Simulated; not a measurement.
# Phonon calculation of Ti2O (part 2 of 2)

Ti2O (P2/m, 9 atoms in the cell); DFT PBEsol, scalar-relativistic, plane waves, PAW; cutoff 420 eV, 10×14×6 k-mesh, Gaussian smearing of 0.15 eV. The structure derives from a Materials Project entry. The run did not end well. It belongs to a series of runs on one base structure; here: zone-centre modes of this cell by finite displacements.

Geometry of the input (Å; fractional positions):
```
4.5954  0.0000  -0.0015
0.0000  2.9199  0.0000
-0.2839  0.0000  8.1267
Ti 0.7368  0.5000  0.0858
Ti 0.2534  0.5000  0.5726
Ti 0.2632  0.5000  0.9142
Ti 0.7466  0.5000  0.4274
Ti 0.7483  0.0000  0.7579
Ti 0.2517  0.0000  0.2421
O  0.7076  0.0000  0.2585
O  0.2924  0.0000  0.7415
O  0.0000  0.0000  0.0000
```

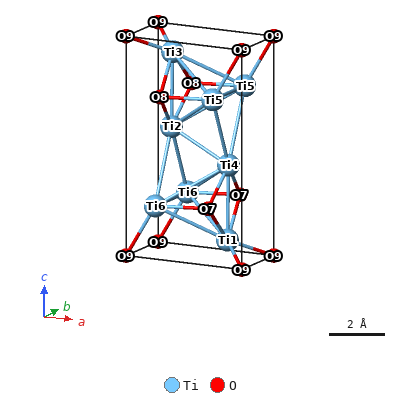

Figure 1. The input geometry (ball-and-stick view of the cell of the calculation, seen slightly off an axis; atoms are numbered from 1 in the order of the input). An atom can appear more than once, as a periodic image.

Log, continued
```
SCF iter   1: F=—  HF=-16535.104654 eV  |F-HF|=—  |Δ(HF+E_count)|=         —  Δρ=1.61e-3  dr2=1.50e-2  ethr=1.65e-5  ⟨swp⟩=1.0  Hψ=99047  notcnv=0  defer=300
preconditioner: auto → Kerker (q_TF=auto, 2.642 Å⁻¹)  [metal: Δε(μ)=0.002 eV  Ē_g=7.917 eV  σ=0.150 eV  W_gap=0.01  n_scr=26 (ndim 8)  ℏωp=23.0 eV  f_vac=0.000  D(μ)=3.79/eV (n_scr^D=22)]
SCF iter   2: F=—  HF=-16535.103914 eV  |F-HF|=—  |Δ(HF+E_count)|=   7.40e-4  Δρ=8.18e-4  dr2=5.11e-3  ethr=1.65e-5  ⟨swp⟩=1.0  Hψ=21975  notcnv=0  defer=300
SCF iter   3: F=—  HF=-16535.103460 eV  |F-HF|=—  |Δ(HF+E_count)|=   4.54e-4  Δρ=1.72e-4  dr2=1.51e-4  ethr=5.68e-6  ⟨swp⟩=2.0  Hψ=23413  notcnv=0  defer=300
SCF iter   4: F=—  HF=-16535.103435 eV  |F-HF|=—  |Δ(HF+E_count)|=   2.43e-5  Δρ=7.27e-5  dr2=6.71e-6  ethr=1.68e-7  ⟨swp⟩=2.1  Hψ=28323  notcnv=0  defer=300
SCF iter   5: F=—  HF=-16535.103203 eV  |F-HF|=—  |Δ(HF+E_count)|=   2.32e-4  Δρ=3.09e-5  dr2=1.29e-6  ethr=7.45e-9  ⟨swp⟩=2.1  Hψ=37104  notcnv=0  defer=300
SCF iter   6: F=—  HF=-16535.103203 eV  |F-HF|=—  |Δ(HF+E_count)|=   2.01e-7  Δρ=7.96e-6  dr2=1.56e-7  ethr=1.43e-9  ⟨swp⟩=2.0  Hψ=30433  notcnv=0  defer=300
SCF iter   7: F=—  HF=-16535.103203 eV  |F-HF|=—  |Δ(HF+E_count)|=   2.13e-8  Δρ=2.29e-6  dr2=8.72e-9  ethr=1.74e-10  ⟨swp⟩=2.0  Hψ=28241  notcnv=0  defer=300
SCF iter   8: F=—  HF=-16535.103203 eV  |F-HF|=—  |Δ(HF+E_count)|=   1.82e-9  Δρ=7.25e-7  dr2=7.43e-10  ethr=9.68e-12  ⟨swp⟩=2.0  Hψ=29687  notcnv=0  defer=300
SCF iter   9: F=-16535.103203 eV  HF=-16535.103203 eV  |F-HF|=8.37e-11  |Δ(HF+E_count)|=  1.42e-10  Δρ=1.68e-7  dr2=9.66e-11  ethr=1.00e-12  ⟨swp⟩=5.0  Hψ=73404  notcnv=0
SCF 6 converged in 9 iterations: F = -16535.103203 eV  dr2 = 9.66e-11
iter 1 solved again at ethr=6.28e-9 eV; its pass at ethr=3.10e-3 eV (dr2=5.65e-6 eV) is discarded
SCF iter   1: F=—  HF=-16535.103369 eV  |F-HF|=—  |Δ(HF+E_count)|=         —  Δρ=8.64e-5  dr2=4.49e-6  ethr=6.28e-9  ⟨swp⟩=2.4  Hψ=97888  notcnv=0  defer=326
preconditioner: auto → Kerker (q_TF=auto, 2.642 Å⁻¹)  [metal: Δε(μ)=0.005 eV  Ē_g=7.926 eV  σ=0.150 eV  W_gap=0.02  n_scr=26 (ndim 8)  ℏωp=23.0 eV  f_vac=0.000  D(μ)=3.78/eV (n_scr^D=22)]
SCF iter   2: F=—  HF=-16535.103140 eV  |F-HF|=—  |Δ(HF+E_count)|=   2.29e-4  Δρ=4.52e-5  dr2=1.34e-6  ethr=4.99e-9  ⟨swp⟩=2.0  Hψ=37711  notcnv=0  defer=326
SCF iter   3: F=—  HF=-16535.103140 eV  |F-HF|=—  |Δ(HF+E_count)|=   1.17e-7  Δρ=5.15e-6  dr2=5.47e-8  ethr=1.49e-9  ⟨swp⟩=2.0  Hψ=29200  notcnv=0  defer=326
SCF iter   4: F=—  HF=-16535.103140 eV  |F-HF|=—  |Δ(HF+E_count)|=   6.83e-9  Δρ=2.08e-6  dr2=4.85e-9  ethr=6.07e-11  ⟨swp⟩=2.0  Hψ=29432  notcnv=0  defer=326
SCF iter   5: F=—  HF=-16535.103140 eV  |F-HF|=—  |Δ(HF+E_count)|=  5.38e-10  Δρ=8.35e-7  dr2=9.53e-10  ethr=5.39e-12  ⟨swp⟩=2.0  Hψ=30782  notcnv=0  defer=326
SCF iter   6: F=-16535.103140 eV  HF=-16535.103140 eV  |F-HF|=5.82e-11  |Δ(HF+E_count)|=  1.67e-10  Δρ=1.78e-7  dr2=7.37e-11  ethr=1.00e-12  ⟨swp⟩=3.1  Hψ=80175  notcnv=0
SCF 7 converged in 6 iterations: F = -16535.103140 eV  dr2 = 7.37e-11
iter 1 solved again at ethr=3.80e-6 eV; its pass at ethr=3.10e-3 eV (dr2=3.42e-3 eV) is discarded
SCF iter   1: F=—  HF=-16535.103818 eV  |F-HF|=—  |Δ(HF+E_count)|=         —  Δρ=1.28e-3  dr2=3.58e-3  ethr=3.80e-6  ⟨swp⟩=1.9  Hψ=59057  notcnv=0  defer=98
preconditioner: auto → Kerker (q_TF=auto, 2.642 Å⁻¹)  [metal: Δε(μ)=0.007 eV  Ē_g=7.925 eV  σ=0.150 eV  W_gap=0.03  n_scr=26 (ndim 8)  ℏωp=23.0 eV  f_vac=0.000  D(μ)=3.79/eV (n_scr^D=22)]
SCF iter   2: F=—  HF=-16535.103246 eV  |F-HF|=—  |Δ(HF+E_count)|=   5.72e-4  Δρ=7.51e-4  dr2=1.58e-3  ethr=3.80e-6  ⟨swp⟩=1.2  Hψ=13316  notcnv=0  defer=98
SCF iter   3: F=—  HF=-16535.102792 eV  |F-HF|=—  |Δ(HF+E_count)|=   4.53e-4  Δρ=1.28e-4  dr2=3.01e-5  ethr=1.75e-6  ⟨swp⟩=2.0  Hψ=17946  notcnv=0  defer=98
SCF iter   4: F=—  HF=-16535.102565 eV  |F-HF|=—  |Δ(HF+E_count)|=   2.28e-4  Δρ=5.41e-5  dr2=3.04e-6  ethr=3.35e-8  ⟨swp⟩=2.0  Hψ=18258  notcnv=0  defer=98
SCF iter   5: F=—  HF=-16535.102566 eV  |F-HF|=—  |Δ(HF+E_count)|=   1.29e-6  Δρ=2.19e-5  dr2=4.95e-7  ethr=3.38e-9  ⟨swp⟩=2.0  Hψ=18432  notcnv=0  defer=98
SCF iter   6: F=—  HF=-16535.102566 eV  |F-HF|=—  |Δ(HF+E_count)|=   1.17e-7  Δρ=4.49e-6  dr2=2.06e-8  ethr=5.51e-10  ⟨swp⟩=2.0  Hψ=18384  notcnv=0  defer=98
SCF iter   7: F=—  HF=-16535.102566 eV  |F-HF|=—  |Δ(HF+E_count)|=   3.58e-9  Δρ=1.07e-6  dr2=1.19e-9  ethr=2.29e-11  ⟨swp⟩=2.0  Hψ=19621  notcnv=0  defer=98
SCF iter   8: F=—  HF=-16535.102566 eV  |F-HF|=—  |Δ(HF+E_count)|=  1.82e-10  Δρ=3.24e-7  dr2=1.10e-10  ethr=1.00e-12  ⟨swp⟩=5.2  Hψ=44971  notcnv=0
SCF iter   9: F=-16535.102566 eV  HF=-16535.102566 eV  |F-HF|=1.46e-11  |Δ(HF+E_count)|=  1.82e-11  Δρ=1.30e-7  dr2=1.70e-11  ethr=1.00e-12  ⟨swp⟩=4.3  Hψ=42866  notcnv=0
SCF 8 converged in 9 iterations: F = -16535.102566 eV  dr2 = 1.70e-11
iter 1 solved again at ethr=2.95e-8 eV; its pass at ethr=3.10e-3 eV (dr2=2.65e-5 eV) is discarded
SCF iter   1: F=—  HF=-16535.102732 eV  |F-HF|=—  |Δ(HF+E_count)|=         —  Δρ=1.31e-4  dr2=2.64e-5  ethr=2.95e-8  ⟨swp⟩=2.1  Hψ=57540  notcnv=0  defer=72
preconditioner: auto → Kerker (q_TF=auto, 2.642 Å⁻¹)  [metal: Δε(μ)=0.008 eV  Ē_g=7.922 eV  σ=0.150 eV  W_gap=0.03  n_scr=26 (ndim 8)  ℏωp=23.0 eV  f_vac=0.000  D(μ)=3.79/eV (n_scr^D=22)]
SCF iter   2: F=—  HF=-16535.102503 eV  |F-HF|=—  |Δ(HF+E_count)|=   2.29e-4  Δρ=6.06e-5  dr2=4.45e-6  ethr=2.93e-8  ⟨swp⟩=2.0  Hψ=14325  notcnv=0  defer=72
SCF iter   3: F=—  HF=-16535.102500 eV  |F-HF|=—  |Δ(HF+E_count)|=   2.77e-6  Δρ=1.03e-5  dr2=1.31e-7  ethr=4.95e-9  ⟨swp⟩=2.0  Hψ=14878  notcnv=0  defer=72
SCF iter   4: F=—  HF=-16535.102500 eV  |F-HF|=—  |Δ(HF+E_count)|=   1.92e-8  Δρ=2.69e-6  dr2=1.15e-8  ethr=1.46e-10  ⟨swp⟩=2.0  Hψ=15593  notcnv=0  defer=72
SCF iter   5: F=—  HF=-16535.102500 eV  |F-HF|=—  |Δ(HF+E_count)|=   1.72e-9  Δρ=1.25e-6  dr2=2.46e-9  ethr=1.28e-11  ⟨swp⟩=2.0  Hψ=18434  notcnv=0  defer=72
SCF iter   6: F=—  HF=-16535.102500 eV  |F-HF|=—  |Δ(HF+E_count)|=  3.49e-10  Δρ=2.90e-7  dr2=1.98e-10  ethr=2.73e-12  ⟨swp⟩=2.0  Hψ=18173  notcnv=0  defer=72
SCF iter   7: F=-16535.102500 eV  HF=-16535.102500 eV  |F-HF|=1.09e-11  |Δ(HF+E_count)|=  2.91e-11  Δρ=9.29e-8  dr2=1.25e-11  ethr=1.00e-12  ⟨swp⟩=4.2  Hψ=40819  notcnv=0
SCF 9 converged in 7 iterations: F = -16535.102500 eV  dr2 = 1.25e-11
iter 1 solved again at ethr=2.48e-5 eV; its pass at ethr=3.10e-3 eV (dr2=2.23e-2 eV) is discarded
SCF iter   1: F=—  HF=-16535.103876 eV  |F-HF|=—  |Δ(HF+E_count)|=         —  Δρ=2.10e-3  dr2=2.27e-2  ethr=2.48e-5  ⟨swp⟩=1.0  Hψ=96601  notcnv=0  defer=197
preconditioner: auto → Kerker (q_TF=auto, 2.642 Å⁻¹)  [metal: Δε(μ)=0.003 eV  Ē_g=7.936 eV  σ=0.150 eV  W_gap=0.01  n_scr=26 (ndim 8)  ℏωp=23.0 eV  f_vac=0.000  D(μ)=3.80/eV (n_scr^D=22)]
SCF iter   2: F=—  HF=-16535.102854 eV  |F-HF|=—  |Δ(HF+E_count)|=   1.02e-3  Δρ=9.84e-4  dr2=6.68e-3  ethr=2.48e-5  ⟨swp⟩=1.0  Hψ=21980  notcnv=0  defer=197
SCF iter   3: F=—  HF=-16535.102361 eV  |F-HF|=—  |Δ(HF+E_count)|=   4.93e-4  Δρ=2.37e-4  dr2=2.30e-4  ethr=7.42e-6  ⟨swp⟩=1.9  Hψ=23038  notcnv=0  defer=197
SCF iter   4: F=—  HF=-16535.102331 eV  |F-HF|=—  |Δ(HF+E_count)|=   2.97e-5  Δρ=1.35e-4  dr2=2.01e-5  ethr=2.56e-7  ⟨swp⟩=2.0  Hψ=29918  notcnv=0  defer=197
SCF iter   5: F=—  HF=-16535.102102 eV  |F-HF|=—  |Δ(HF+E_count)|=   2.29e-4  Δρ=2.80e-5  dr2=1.30e-6  ethr=2.23e-8  ⟨swp⟩=2.0  Hψ=30770  notcnv=0  defer=197
SCF iter   6: F=—  HF=-16535.102103 eV  |F-HF|=—  |Δ(HF+E_count)|=   1.46e-6  Δρ=7.70e-6  dr2=1.74e-7  ethr=1.44e-9  ⟨swp⟩=2.0  Hψ=28655  notcnv=0  defer=197
SCF iter   7: F=—  HF=-16535.102103 eV  |F-HF|=—  |Δ(HF+E_count)|=   1.45e-8  Δρ=2.56e-6  dr2=8.40e-9  ethr=1.93e-10  ⟨swp⟩=2.0  Hψ=27776  notcnv=0  defer=197
SCF iter   8: F=—  HF=-16535.102103 eV  |F-HF|=—  |Δ(HF+E_count)|=   1.62e-9  Δρ=8.52e-7  dr2=1.19e-9  ethr=9.33e-12  ⟨swp⟩=3.0  Hψ=44834  notcnv=0  defer=198
SCF iter   9: F=—  HF=-16535.102103 eV  |F-HF|=—  |Δ(HF+E_count)|=  2.07e-10  Δρ=3.23e-7  dr2=1.68e-10  ethr=1.33e-12  ⟨swp⟩=2.0  Hψ=30396  notcnv=0  defer=198
SCF iter  10: F=-16535.102103 eV  HF=-16535.102103 eV  |F-HF|=2.18e-11  |Δ(HF+E_count)|=  1.82e-11  Δρ=8.99e-8  dr2=2.21e-11  ethr=1.00e-12  ⟨swp⟩=4.3  Hψ=70249  notcnv=0
SCF 10 converged in 10 iterations: F = -16535.102103 eV  dr2 = 2.21e-11
iter 1 solved again at ethr=1.12e-8 eV; its pass at ethr=3.10e-3 eV (dr2=1.01e-5 eV) is discarded
SCF iter   1: F=—  HF=-16535.102373 eV  |F-HF|=—  |Δ(HF+E_count)|=         —  Δρ=1.00e-4  dr2=9.11e-6  ethr=1.12e-8  ⟨swp⟩=2.4  Hψ=96576  notcnv=0  defer=162
preconditioner: auto → Kerker (q_TF=auto, 2.642 Å⁻¹)  [metal: Δε(μ)=0.002 eV  Ē_g=7.917 eV  σ=0.150 eV  W_gap=0.01  n_scr=26 (ndim 8)  ℏωp=23.0 eV  f_vac=0.000  D(μ)=3.80/eV (n_scr^D=22)]
SCF iter   2: F=—  HF=-16535.102139 eV  |F-HF|=—  |Δ(HF+E_count)|=   2.35e-4  Δρ=4.86e-5  dr2=2.23e-6  ethr=1.01e-8  ⟨swp⟩=2.2  Hψ=34133  notcnv=0  defer=162
SCF iter   3: F=—  HF=-16535.102140 eV  |F-HF|=—  |Δ(HF+E_count)|=   1.59e-6  Δρ=8.97e-6  dr2=1.04e-7  ethr=2.48e-9  ⟨swp⟩=2.0  Hψ=23410  notcnv=0  defer=162
SCF iter   4: F=—  HF=-16535.102140 eV  |F-HF|=—  |Δ(HF+E_count)|=   1.05e-8  Δρ=2.39e-6  dr2=8.75e-9  ethr=1.16e-10  ⟨swp⟩=2.0  Hψ=29389  notcnv=0  defer=162
SCF iter   5: F=—  HF=-16535.102140 eV  |F-HF|=—  |Δ(HF+E_count)|=   1.06e-9  Δρ=8.23e-7  dr2=9.65e-10  ethr=9.72e-12  ⟨swp⟩=2.0  Hψ=28055  notcnv=0  defer=162
SCF iter   6: F=-16535.102140 eV  HF=-16535.102140 eV  |F-HF|=6.55e-11  |Δ(HF+E_count)|=  1.46e-10  Δρ=2.38e-7  dr2=8.54e-11  ethr=1.00e-12  ⟨swp⟩=3.1  Hψ=77867  notcnv=0
SCF 11 converged in 6 iterations: F = -16535.102140 eV  dr2 = 8.54e-11
iter 1 solved again at ethr=5.75e-6 eV; its pass at ethr=3.10e-3 eV (dr2=5.18e-3 eV) is discarded
SCF iter   1: F=—  HF=-16535.102636 eV  |F-HF|=—  |Δ(HF+E_count)|=         —  Δρ=1.66e-3  dr2=5.46e-3  ethr=5.75e-6  ⟨swp⟩=2.0  Hψ=59004  notcnv=0  defer=109
preconditioner: auto → Kerker (q_TF=auto, 2.642 Å⁻¹)  [metal: Δε(μ)=0.005 eV  Ē_g=7.913 eV  σ=0.150 eV  W_gap=0.02  n_scr=26 (ndim 8)  ℏωp=23.0 eV  f_vac=0.000  D(μ)=3.80/eV (n_scr^D=22)]
SCF iter   2: F=—  HF=-16535.101948 eV  |F-HF|=—  |Δ(HF+E_count)|=   6.88e-4  Δρ=8.01e-4  dr2=1.64e-3  ethr=5.75e-6  ⟨swp⟩=1.9  Hψ=13846  notcnv=0  defer=109
SCF iter   3: F=—  HF=-16535.101577 eV  |F-HF|=—  |Δ(HF+E_count)|=   3.71e-4  Δρ=2.46e-4  dr2=1.78e-4  ethr=1.83e-6  ⟨swp⟩=2.0  Hψ=15758  notcnv=0  defer=109
SCF iter   4: F=—  HF=-16535.101532 eV  |F-HF|=—  |Δ(HF+E_count)|=   4.56e-5  Δρ=9.14e-5  dr2=9.74e-6  ethr=1.98e-7  ⟨swp⟩=2.0  Hψ=18204  notcnv=0  defer=109
SCF iter   5: F=—  HF=-16535.101298 eV  |F-HF|=—  |Δ(HF+E_count)|=   2.34e-4  Δρ=2.48e-5  dr2=1.05e-6  ethr=1.08e-8  ⟨swp⟩=2.1  Hψ=21041  notcnv=0  defer=109
SCF iter   6: F=—  HF=-16535.101299 eV  |F-HF|=—  |Δ(HF+E_count)|=   1.27e-6  Δρ=6.87e-6  dr2=7.58e-8  ethr=1.17e-9  ⟨swp⟩=2.0  Hψ=17913  notcnv=0  defer=109
SCF iter   7: F=—  HF=-16535.101299 eV  |F-HF|=—  |Δ(HF+E_count)|=   1.21e-8  Δρ=3.06e-6  dr2=1.10e-8  ethr=8.43e-11  ⟨swp⟩=2.0  Hψ=18212  notcnv=0  defer=109
SCF iter   8: F=—  HF=-16535.101299 eV  |F-HF|=—  |Δ(HF+E_count)|=   1.90e-9  Δρ=9.41e-7  dr2=1.80e-9  ethr=1.22e-11  ⟨swp⟩=2.0  Hψ=18584  notcnv=0  defer=109
SCF iter   9: F=—  HF=-16535.101299 eV  |F-HF|=—  |Δ(HF+E_count)|=  2.26e-10  Δρ=2.67e-7  dr2=1.08e-10  ethr=2.00e-12  ⟨swp⟩=2.0  Hψ=18408  notcnv=0  defer=109
SCF iter  10: F=-16535.101299 eV  HF=-16535.101299 eV  |F-HF|=7.28e-12  |Δ(HF+E_count)|=  1.46e-11  Δρ=7.48e-8  dr2=8.27e-12  ethr=1.00e-12  ⟨swp⟩=4.3  Hψ=41761  notcnv=0
SCF 12 converged in 10 iterations: F = -16535.101299 eV  dr2 = 8.27e-12
iter 1 solved again at ethr=3.22e-8 eV; its pass at ethr=3.10e-3 eV (dr2=2.90e-5 eV) is discarded
SCF iter   1: F=—  HF=-16535.101600 eV  |F-HF|=—  |Δ(HF+E_count)|=         —  Δρ=1.35e-4  dr2=2.92e-5  ethr=3.22e-8  ⟨swp⟩=2.1  Hψ=58691  notcnv=0  defer=136
preconditioner: auto → Kerker (q_TF=auto, 2.642 Å⁻¹)  [metal: Δε(μ)=0.005 eV  Ē_g=7.930 eV  σ=0.150 eV  W_gap=0.02  n_scr=26 (ndim 8)  ℏωp=23.0 eV  f_vac=0.000  D(μ)=3.79/eV (n_scr^D=22)]
SCF iter   2: F=—  HF=-16535.101361 eV  |F-HF|=—  |Δ(HF+E_count)|=   2.39e-4  Δρ=6.16e-5  dr2=5.70e-6  ethr=3.22e-8  ⟨swp⟩=2.0  Hψ=14457  notcnv=0  defer=136
SCF iter   3: F=—  HF=-16535.101360 eV  |F-HF|=—  |Δ(HF+E_count)|=   1.19e-6  Δρ=1.22e-5  dr2=3.56e-7  ethr=6.33e-9  ⟨swp⟩=2.0  Hψ=15100  notcnv=0  defer=136
SCF iter   4: F=—  HF=-16535.101360 eV  |F-HF|=—  |Δ(HF+E_count)|=   6.71e-8  Δρ=4.80e-6  dr2=2.64e-8  ethr=3.96e-10  ⟨swp⟩=2.0  Hψ=17908  notcnv=0  defer=136
SCF iter   5: F=—  HF=-16535.101360 eV  |F-HF|=—  |Δ(HF+E_count)|=   7.63e-9  Δρ=1.83e-6  dr2=4.45e-9  ethr=2.93e-11  ⟨swp⟩=2.0  Hψ=18707  notcnv=0  defer=136
SCF iter   6: F=—  HF=-16535.101360 eV  |F-HF|=—  |Δ(HF+E_count)|=   1.00e-9  Δρ=4.62e-7  dr2=4.22e-10  ethr=4.95e-12  ⟨swp⟩=2.0  Hψ=18674  notcnv=0  defer=136
SCF iter   7: F=-16535.101360 eV  HF=-16535.101360 eV  |F-HF|=3.64e-11  |Δ(HF+E_count)|=  5.09e-11  Δρ=1.25e-7  dr2=4.53e-11  ethr=1.00e-12  ⟨swp⟩=4.4  Hψ=42896  notcnv=0
SCF 13 converged in 7 iterations: F = -16535.101360 eV  dr2 = 4.53e-11
```

Outcome

- outcome: stopped at the time limit
- space group (tolerance 0.01 Å): P2/m (10)
- wall time: 9.2 min (CPU time 18 min)
- peak memory: 2.2 GiB

The run was cut off by its time limit, so the output is incomplete.

Hardware: 2 threads of Intel Xeon 6975P-C (Granite Rapids). The host was shared with other jobs. The program was a development build.
